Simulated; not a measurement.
MgCu2O3, space group Pmmn:1 (No. 59), a = 4.012 Å, b = 9.175 Å, c = 3.101 Å, α = 90.00°, β = 90.00°, γ = 90.00°

```tsv
site	Wyckoff	x	y	z
Mg	2a	0.0000	0.0000	0.3624
Cu	4e	0.5000	0.8358	0.8238
O1	2b	0.5000	0.0000	0.4529
O2	4e	0.0000	0.8452	0.8658
```

Source: coordinates from a relaxation (final pressure about 5 GPa) with DFT, PAW plane waves, r2scan.

Describe the coordination of Cu.

Answer. CuO4: a slightly distorted square plane (coordination number 4, S = 0.57; next best see-saw, S = 14.1). Bonds: 1 × Cu–O 1.90 Å, 1 × Cu–O 1.92 Å and 2 × Cu–O 2.01 Å. The next neighbour, not counted, lies at 2.46 Å.

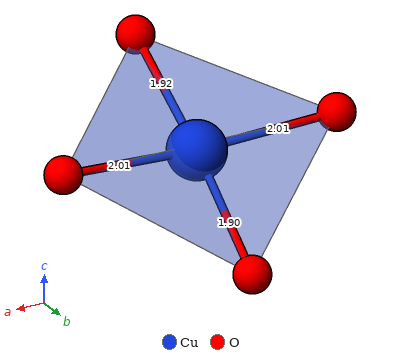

The polyhedron about Cu. Shape measures S are computed against regular polyhedra or, for capped shapes, the nearer of the equal-edge and equal-bond forms.

The run behind this (12 atoms in its input) took 6.4 min of wall time on 2 threads (processor not recorded). The program was a development build.
